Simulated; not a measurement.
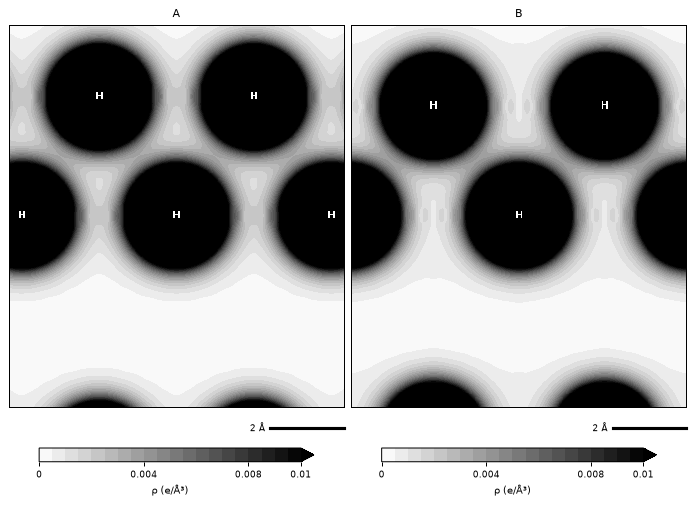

H. The valence charge density (pseudo) of two cells that differ in size and shape, on the (110) plane of each (indices in the axes of the calculation cell), at one length scale and on one colour scale: A has 57.0 Å³ an atom and B 53.8.

Method: DFT PBE, scalar-relativistic, plane waves, PAW.

Q: What changes from the larger cell to the smaller?

A: From the larger cell to the smaller, the shortest H–H contact goes from 3.85 to 3.78 Å, and the density at its midpoint from 0.003 to 0.004 e/Å³; the pressure goes from 0.0 to 0.0 GPa; the Kohn–Sham gap goes from 6.8 eV to 6.9 eV.

Time and hardware: of two timed runs behind this (PBE single point; inputs of 2 atoms), the shorter took 13 s of wall time and the longer 15 s, on one thread of Arm Neoverse V1. The hosts were shared, and the program was a development build.
